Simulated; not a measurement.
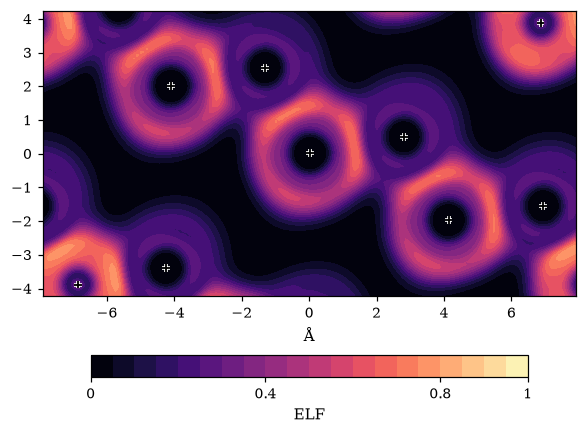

The ELF on a plane through atoms (crosses mark nuclei in the plane).

Computed with DFT, HSE06, plane waves, PAW.

Candidates:
A. In$_{4}$Sb$_{3}$As, a = 15.11 Å, b = 4.56 Å, c = 7.89 Å, α = 90.00°, β = 100.11°, γ = 90.00°. Space group Cm; started from the ordered alloy on zincblende lattice prototype, which need not be the ambient phase.
B. Al$_{3}$GaAs$_{4}$, a = 4.02 Å, b = 8.03 Å, c = 11.34 Å, α = 90.00°, β = 90.00°, γ = 90.00°. Space group Amm2; started from the ordered alloy on zincblende lattice prototype, which need not be the ambient phase.
C. TiO$_{2}$, a = 14.16 Å, b = 2.96 Å, c = 4.70 Å, α = 90.00°, β = 91.47°, γ = 90.00°. Space group C2/m; a cell that goes back to a database of computed crystals (as listed there, or changed since), not necessarily the ambient phase; started from the database structure prototype, which need not be the ambient phase; not relaxed (largest force 0.3 eV/Å); computed pressure about −3 GPa in this cell; computed without spin polarisation.

### Which candidate gave the map?

Candidate A: In$_{4}$Sb$_{3}$As on the (010) plane of the conventional cell, which holds As, Sb and In. In–As (2.66 Å): the ELF peaks at about 0.75 between the atoms (a covalent bond). In–Sb (2.83 Å): the ELF peaks at about 0.70 between the atoms.

Timing: 3 timed runs behind this (HSE06 single point; inputs of 8 to 9 atoms) took 2 to 7.7 min of wall time each, on 4 threads of various Intel Xeon processors. Launch command: `dft run input.yaml --threads 4 --pin off --max-ram 6451MiB --backend cpu --events-out ev --progress --plain --runs-dir out`. The hosts were shared, and the program was a development build.
